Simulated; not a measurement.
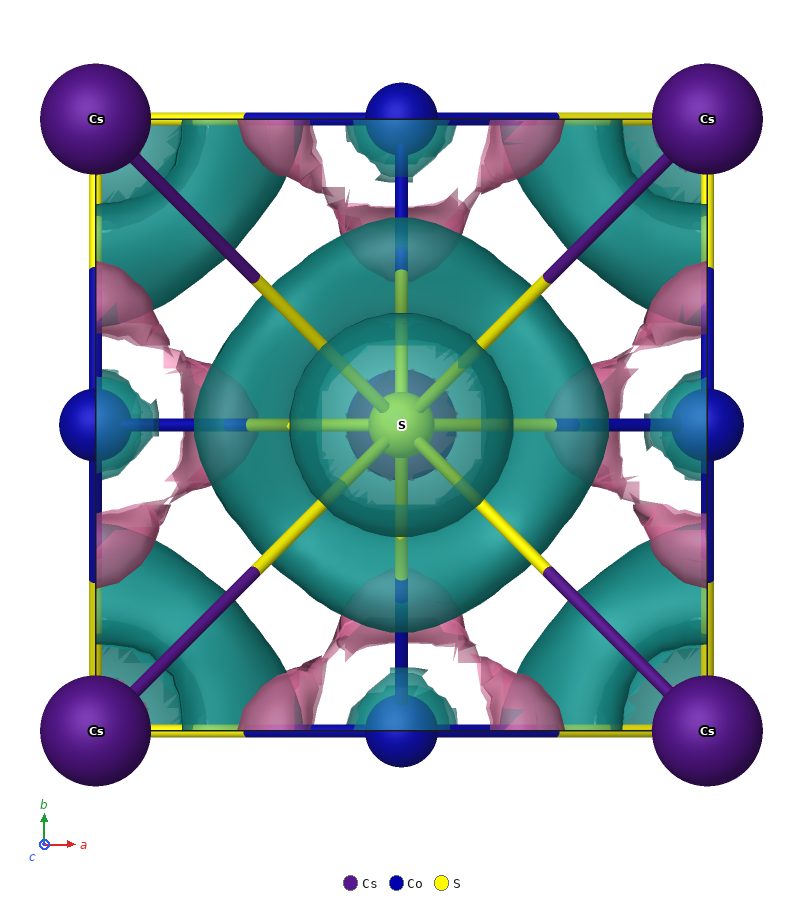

Figure. CsCo2S2. Bonding charge density, ρ(crystal) − Σ ρ(neutral atoms): teal surfaces at +0.03 and pink ones at −0.03 e/Å³, in the conventional cell seen along the c axis (the regions close to the nuclei are left out). Cores are masked to 1.0 Å (Cs), 0.8 Å (Co) and 0.7 Å (S).

Space group I4/mmm; not relaxed (largest force 0.7 eV/Å); spin-polarised. Net moment 4.2 μB in the 5-atom cell of the calculation; other magnetic orders weren't tried. The cell comes from a database of computed structures, not from a measurement.

These are results of an electronic-structure code, DFT PBE, scalar-relativistic, plane waves, PAW, not measurements.

In a PAW calculation such maps are meaningful between the atoms, not at the nuclei.

The calculation's input:

```
crystal:
  lattice:
    - [0.0, -3.7657488338, 0.0]
    - [3.7657488338, 0.0, 0.0]
    - [-1.8828744169, 1.8828744169, 7.3679823792]
  atoms:
    - { symbol: Cs, position: [0.0, 0.0, 0.0] }
    - { symbol: Co, position: [0.75, 0.25, 0.5], spin: 3.0 }
    - { symbol: Co, position: [0.25, 0.75, 0.5], spin: 3.0 }
    - { symbol: S, position: [0.34345614, 0.34345614, 0.68691228] }
    - { symbol: S, position: [0.65654386, 0.65654386, 0.31308772] }
magnetization:
  spin_polarized: true
basis:
  ecutwfc: 420
  fft_grid_basis: typed
kpoints:
  mp_grid: { grid: [8, 8, 8] }
hamiltonian:
  xc: pbe
  pseudopotentials: { kind: paw }
scf:
  occupations: { method: gaussian, width: 0.05 }
output:
  forces: true
  stress: true
  eigenvalues: true
  bader: true
  write_density: true
  volumetric_format: npy
  populations: true
  elf: true
```

Run with:

```sh
dft run input.yaml --threads 2 --pin off --max-ram 4096MiB --backend cpu --events-out ev --progress --plain --runs-dir out
```

The picture shows the conventional cell (a = 3.77 Å, b = 3.77 Å, c = 14.74 Å, α = 90.00°, β = 90.00°, γ = 90.00°).

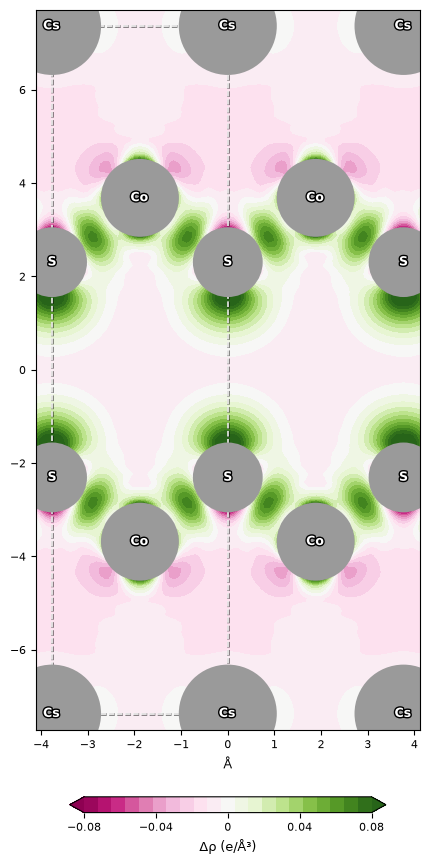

The same field as a map on the (010) plane of the conventional cell, with grey discs over the atomic cores.

### Read the map: where is density gained and where lost?

Co–S (2.33 Å): Δρ is +0.06 e/Å³ at the midpoint. Co–Co (2.66 Å): Δρ is +0.005 e/Å³ at the midpoint (this contact isn't in the plane drawn). Cs–S (3.52 Å): Δρ is about zero at the midpoint, so little or no bond charge builds up halfway (this contact isn't in the plane drawn). Over the whole cell, outside the masked cores, the largest gain lies at the edge of the masked core of S, and the largest loss lies there too, in other directions. The rearranged charge, half the integral of |Δρ|, is about 0.15 e an atom. Bader charges: Cs +0.76, Co +0.55 and S −0.93 e.

### Does the calculation give a gap?

It is a metal at this level of theory.

Cost: the run behind this (5 atoms in its input) needed 82 s (wall time) on 2 threads of Arm Neoverse N1, with a peak memory of 0.62 GiB. The host was shared, and the program was a development build.
